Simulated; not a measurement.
**Single-point calculation, with input and output: ZrN (part 2 of 2)**

ZrN (slab, 24 atoms in the cell); DFT PBE+D3(BJ), scalar-relativistic, plane waves, PAW, no spin polarisation; cutoff 420 eV, 3×3×1 k-mesh, Gaussian smearing of 0.1 eV. The structure derives from an entry of the Crystallography Open Database. It belongs to a series of runs on one base structure; here: the slab at its places in the relaxed adsorbed structure.

Geometry of the input (Å; fractional positions):
```
6.4476  0.0000  0.0000
0.0000  6.4476  0.0000
0.0000  0.0000  24.2146
Zr 0.2500  0.2500  0.3304
Zr 0.2500  0.7500  0.3304
Zr 0.7500  0.2500  0.3304
Zr 0.7500  0.7500  0.3304
N  0.5000  0.5000  0.3304
N  0.5000  0.0000  0.3304
N  0.0000  0.5000  0.3304
N  0.0000  0.0000  0.3304
Zr 0.4990  0.5011  0.4241
Zr 0.5016  -0.0005  0.4239
Zr -0.0001  0.4993  0.4224
Zr -0.0003  -0.0010  0.4246
N  0.7497  0.7504  0.4229
N  0.7503  0.2500  0.4237
N  0.2501  0.7505  0.4171
N  0.2500  0.2468  0.4233
Zr 0.7475  0.7571  0.5267
Zr 0.7522  0.2604  0.5139
Zr 0.2231  0.6684  0.5546
Zr 0.2548  0.2315  0.5246
N  -0.0001  0.0134  0.5163
N  0.0036  0.4991  0.5104
N  0.5053  0.0008  0.5227
N  0.4985  0.5034  0.5124
```

**Output, continued**
```
  k-point 0: bands = ["-47.1438", "-46.9168", "-46.6971", "-46.6683", "-46.6215", "-46.5843", "-46.5442", "-46.5113", "-46.3268", "-46.2857", "-46.2663", "-46.2161", "-25.4799", "-25.3016", "-25.2826", "-25.2660", "-25.2526", "-25.1984", "-25.1807", "-25.1211", "-25.1177", "-25.0514", "-25.0510", "-24.9994", "-24.9648", "-24.8779", "-24.8621", "-24.8147", "-24.8034", "-24.6483", "-24.6133", "-24.6064", "-24.5542", "-24.5079", "-24.4953", "-24.4766", "-24.4705", "-24.4202", "-24.4037", "-24.3673", "-24.3662", "-24.3504", "-24.3104", "-24.2942", "-24.1784", "-24.1700", "-24.1330", "-24.1228", "-12.8265", "-12.5174", "-12.2761", "-12.0665", "-11.8433", "-11.5623", "-11.3740", "-11.2105", "-11.0166", "-10.9515", "-10.5803", "-10.5647", "-4.0465", "-4.0432", "-3.9123", "-3.7980", "-3.2007", "-3.0898", "-2.5839", "-2.5732", "-2.3443", "-2.1831", "-2.1709", "-2.1347", "-2.0710", "-1.9324", "-1.8998", "-1.8262", "-1.7059", "-1.6909", "-1.6158", "-1.5953", "-1.3904", "-1.2991", "-1.1678", "-1.1068", "-1.0332", "-0.8459", "-0.4521", "-0.2034", "-0.1893", "-0.1788", "-0.1758", "0.0103", "0.1665", "0.2153", "0.3607", "0.5732", "0.6274", "1.4015", "1.7318", "1.7577", "2.2086", "2.3901", "3.1701", "3.2803", "3.3548", "3.7653", "3.8829", "3.8956", "4.0181", "4.1626", "4.1973", "4.3338", "4.4883", "4.6694", "4.7833", "5.0402", "5.1092", "5.1953", "5.2076", "5.2729", "5.3236", "5.4023", "5.4954", "5.5298", "5.6073", "5.6729"]
  k-point 1: bands = ["-47.1434", "-46.9158", "-46.6872", "-46.6709", "-46.6219", "-46.5872", "-46.5488", "-46.5123", "-46.3222", "-46.2785", "-46.2712", "-46.2235", "-25.4711", "-25.2691", "-25.2231", "-25.1932", "-25.1664", "-25.1564", "-25.1307", "-25.0965", "-25.0574", "-25.0453", "-25.0303", "-25.0232", "-24.9839", "-24.9109", "-24.8286", "-24.8155", "-24.8029", "-24.6899", "-24.6704", "-24.6271", "-24.5611", "-24.5329", "-24.5080", "-24.4662", "-24.4611", "-24.4487", "-24.4358", "-24.4034", "-24.3831", "-24.3272", "-24.3190", "-24.3035", "-24.2830", "-24.2641", "-24.1736", "-24.1288", "-12.5202", "-12.2980", "-12.0084", "-11.8474", "-11.7462", "-11.6239", "-11.4846", "-11.4536", "-11.2677", "-11.1698", "-10.8754", "-10.7474", "-3.5211", "-3.4634", "-3.4053", "-3.2390", "-2.7582", "-2.5353", "-2.4314", "-2.3859", "-2.3547", "-2.2417", "-2.1629", "-2.1087", "-1.9614", "-1.9125", "-1.8553", "-1.8062", "-1.7614", "-1.7044", "-1.6652", "-1.6205", "-1.5163", "-1.3975", "-1.3681", "-1.1646", "-1.0718", "-1.0240", "-0.9876", "-0.8728", "-0.7415", "-0.7222", "-0.6481", "-0.6406", "-0.4333", "-0.2883", "0.0162", "0.2047", "1.6507", "1.9010", "2.2427", "2.3764", "2.6251", "2.9222", "3.1074", "3.1833", "3.3638", "3.4047", "3.5985", "3.7053", "3.8715", "3.9276", "4.0506", "4.0880", "4.1745", "4.2596", "4.4458", "4.5682", "4.6323", "4.7295", "4.8896", "4.9256", "5.1046", "5.1991", "5.3893", "5.5221", "5.5942", "5.7316"]
  k-point 2: bands = ["-47.1431", "-46.9175", "-46.6868", "-46.6715", "-46.6174", "-46.5869", "-46.5490", "-46.5156", "-46.3177", "-46.2947", "-46.2559", "-46.2269", "-25.4720", "-25.2530", "-25.2081", "-25.2035", "-25.1884", "-25.1601", "-25.1273", "-25.1012", "-25.0914", "-25.0786", "-25.0428", "-25.0092", "-24.8968", "-24.8802", "-24.8483", "-24.8264", "-24.8169", "-24.6853", "-24.6291", "-24.5952", "-24.5820", "-24.5498", "-24.5387", "-24.4934", "-24.4634", "-24.4507", "-24.4429", "-24.3952", "-24.3706", "-24.3217", "-24.3156", "-24.3081", "-24.2883", "-24.2597", "-24.1602", "-24.1373", "-12.5197", "-12.2981", "-12.0032", "-11.8530", "-11.7368", "-11.6200", "-11.5012", "-11.4245", "-11.2558", "-11.1908", "-10.8671", "-10.7732", "-3.5221", "-3.4529", "-3.4053", "-3.2429", "-2.7395", "-2.5449", "-2.4754", "-2.3959", "-2.3565", "-2.2283", "-2.1465", "-2.1242", "-1.9717", "-1.9448", "-1.8715", "-1.8492", "-1.7454", "-1.7042", "-1.6703", "-1.5847", "-1.4840", "-1.3698", "-1.3301", "-1.1432", "-1.0862", "-1.0179", "-0.9706", "-0.8602", "-0.7727", "-0.7548", "-0.6872", "-0.6180", "-0.4384", "-0.3395", "0.0685", "0.2289", "1.6592", "1.9220", "2.1762", "2.4447", "2.6159", "2.9414", "3.1042", "3.1564", "3.3067", "3.4690", "3.6304", "3.6572", "3.8126", "3.9106", "3.9985", "4.0291", "4.2054", "4.2979", "4.4630", "4.5499", "4.6915", "4.7569", "4.8876", "5.0350", "5.0888", "5.1650", "5.3503", "5.5240", "5.6020", "5.6414"]
  k-point 4: bands = ["-47.1427", "-46.9166", "-46.6791", "-46.6698", "-46.6177", "-46.5921", "-46.5534", "-46.5165", "-46.3124", "-46.2882", "-46.2617", "-46.2333", "-25.4677", "-25.2193", "-25.1688", "-25.1541", "-25.1305", "-25.1018", "-25.0797", "-25.0722", "-25.0416", "-25.0135", "-24.9899", "-24.9293", "-24.9104", "-24.8901", "-24.8726", "-24.8464", "-24.8203", "-24.7154", "-24.6686", "-24.6325", "-24.6187", "-24.5867", "-24.5646", "-24.5434", "-24.5003", "-24.4795", "-24.4532", "-24.4287", "-24.3570", "-24.3217", "-24.3101", "-24.2988", "-24.2816", "-24.2756", "-24.2729", "-24.2486", "-12.3583", "-12.1805", "-11.9122", "-11.8286", "-11.7418", "-11.5822", "-11.5180", "-11.4339", "-11.3054", "-11.2335", "-10.9335", "-10.8670", "-3.3231", "-3.2715", "-3.2110", "-3.1033", "-2.8733", "-2.7766", "-2.5888", "-2.4966", "-2.4612", "-2.3796", "-2.0144", "-1.9318", "-1.8867", "-1.8693", "-1.8284", "-1.8036", "-1.7093", "-1.6880", "-1.6715", "-1.5588", "-1.4755", "-1.4542", "-1.3898", "-1.3472", "-1.2798", "-1.1642", "-1.1099", "-0.9995", "-0.9089", "-0.7759", "-0.5525", "-0.5275", "-0.3115", "-0.2564", "-0.2326", "-0.0312", "1.9503", "2.3915", "2.5569", "2.7122", "2.8171", "2.9512", "3.1248", "3.4057", "3.4295", "3.5244", "3.6185", "3.8773", "3.9872", "4.0247", "4.1702", "4.2397", "4.3594", "4.4416", "4.5713", "4.6286", "4.6618", "4.7762", "4.8687", "4.9624", "5.1982", "5.2763", "5.3386", "5.3978", "5.4882", "5.5848"]
```

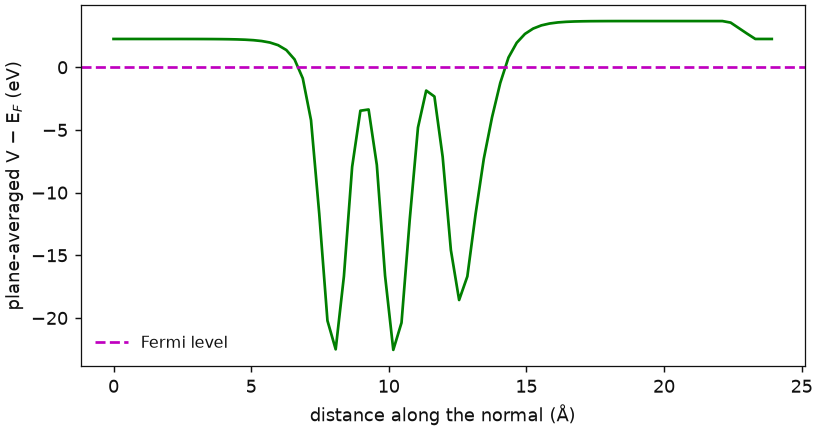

Fig. 1: Plane average of the electrostatic potential energy of an electron across the cell, from the Fermi level. The vacuum level lies 3.69 eV above the Fermi level on the upper side and 2.26 eV on the lower.

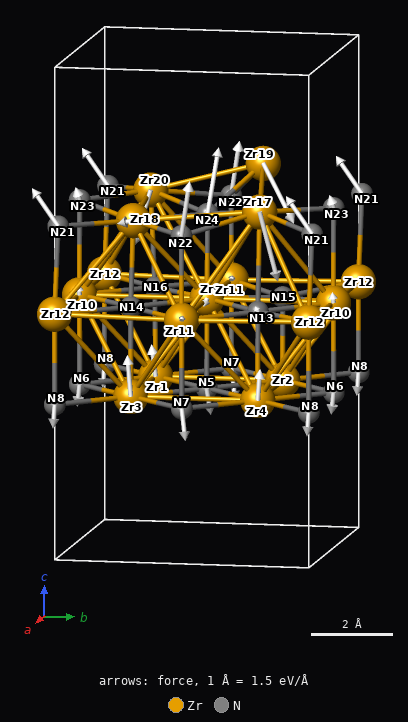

Fig. 2: Forces on the atoms as white arrows (ball-and-stick view of the cell of the calculation, with the vacuum cut short, seen slightly off an axis; atoms are numbered from 1 in the order of the input); the smallest are left out. The largest act on Zr17 (2.79 eV/Å); Zr19 (2.72 eV/Å); N24 (2.54 eV/Å); Zr20 (2.26 eV/Å), among others. The geometry is not a stationary point of this energy.

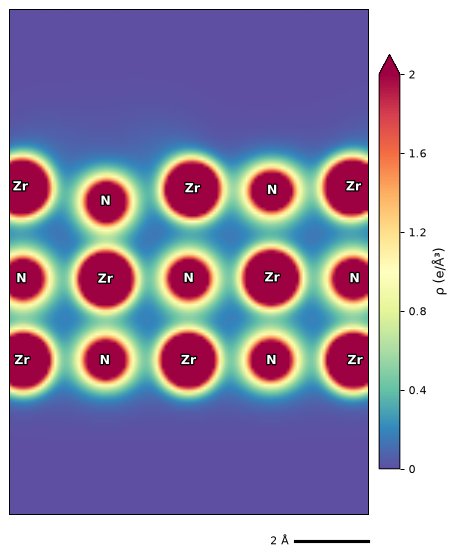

Fig. 3: Valence charge density (pseudo) on the (110) plane of the calculation cell, a cut from vacuum to vacuum. The section cuts through Zr and N sites. Zr–N (2.13 Å): ρ is about 0.66 e/Å³ halfway. Zr–N (2.20 Å): ρ is about 0.58 e/Å³ halfway. Zr–N (2.23 Å): ρ is about 0.53 e/Å³ halfway. Zr–N (2.28 Å): ρ is about 0.47 e/Å³ halfway. Zr–N (2.29 Å): ρ at the midpoint is about 0.45 e/Å³. The density dies away to nearly zero in the vacuum. In a PAW calculation such maps are meaningful between the atoms, not at the nuclei.

**Results in brief**

- outcome: converged
- electrons treated: 204
- free energy: −54850.7691 eV
- vacuum level above the Fermi level, top face: 3.69 eV
- vacuum level above the Fermi level, bottom face: 2.26 eV
- Fermi energy: 3.024 eV
- gap on the k-point mesh: 0.15 eV
- vacuum level above the Fermi level (upper face): 3.69 eV
- largest force (length of the vector): 2.787 eV/Å
- hardware: 4 threads of Arm Neoverse V2, 24 GiB of memory available, shared host
- wall time: 26 s (CPU time 1.7 min)
- peak memory: 2.4 GiB
